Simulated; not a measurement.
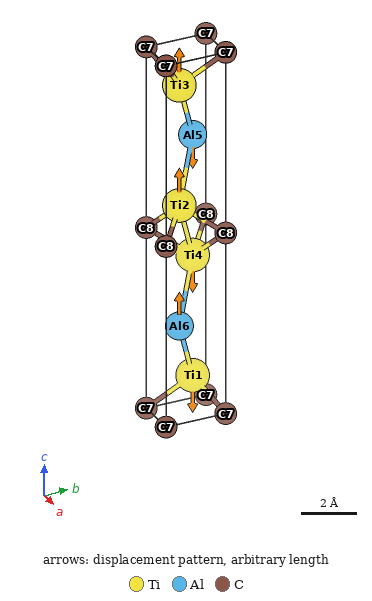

Lattice vibrations of solid Ti2AlC, space group P6₃/mmc (No. 194), at the zone centre. The optical levels lie at 97 (×2), 149 (×3), 177 (×2), 252, 272 (×4), 316, 362, 394, 606, 611, 659 (×4) cm⁻¹. One mode is drawn. The orange arrows give the relative displacements of the atoms. The picture is a ball-and-stick view of the cell of the calculation, seen slightly off an axis.

These are results of an electronic-structure code, DFT PBEsol, scalar-relativistic, plane waves, PAW, not measurements. Settings: plane-wave cutoff 420 eV; k-point mesh 12 × 12 × 4; occupations fermi dirac; smearing width 0.15 eV; no spin polarisation.

The frequencies depend somewhat on the k-mesh and the smearing.

Q: To which level does it belong?

A: The level at 394 cm⁻¹. This is the B₁g mode, optical level 8 of 11, counted from below, silent by symmetry (neither infrared- nor Raman-active). The C atoms stay at rest; all motion is along c; atoms of one kind move against one another, with no net shift of any sublattice; the kinetic energy is shared as Ti 80 %, Al 20 %.

Time and hardware: a run of the PBEsol phonon calculation behind this took 1.9 min of wall time on 2 threads of AMD EPYC 9R45 (Zen 5), with a peak memory of 2.7 GiB. The host was shared, so the time is rough. The program was a development build.
